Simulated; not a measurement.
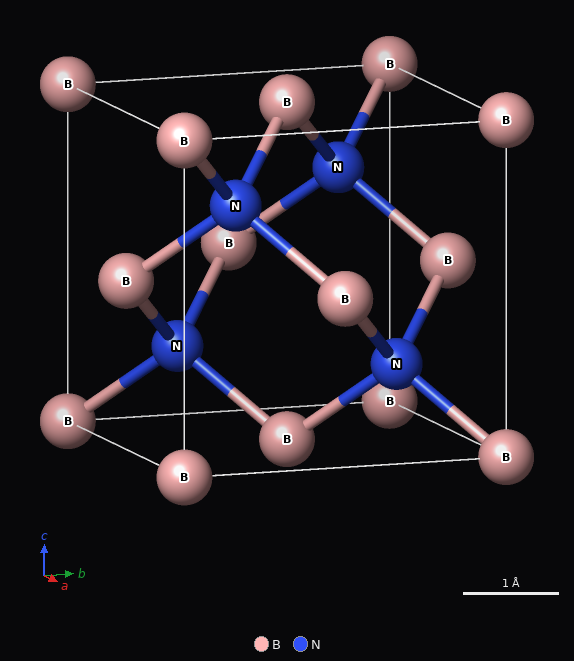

Normal modes of solid BN relaxed at 1 GPa, space group F-43m (No. 216), at the zone centre. The picture is a ball-and-stick view of the conventional cell (4 times the calculation's cell), seen slightly off an axis. Lengths and directions refer to the drawn axes.

All numbers below come from DFT PBEsol, scalar-relativistic, plane waves, PAW. Settings: plane-wave cutoff 420 eV; k-point mesh 12 × 12 × 12; occupations fixed; target pressure 1 GPa; no spin polarisation.

Frequencies are those without the non-analytic (LO–TO) term.

Which optical modes does it have, at what frequencies, and is it stable there?

The calculation's cell holds 2 atoms, so there are 3 optical modes, in 1 level. The optical modes span T₂. No level is unstable.

```
level  symmetry  frequency (cm⁻¹)                    activity
    1        T₂              1050  infrared- and Raman-active
```

The displacement patterns (one member of each degenerate set):

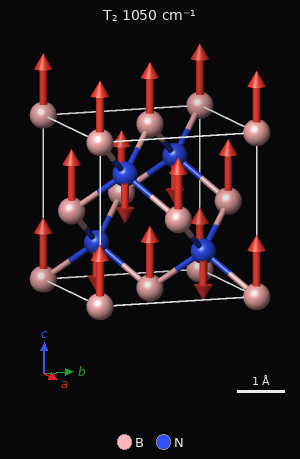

Time and hardware: the PBEsol phonon run behind this needed 32 s of wall time on one thread of Intel Xeon at 2.5 GHz (Skylake/Cascade Lake), with a peak memory of 0.41 GiB. The host was shared with other jobs. The program was a development build.
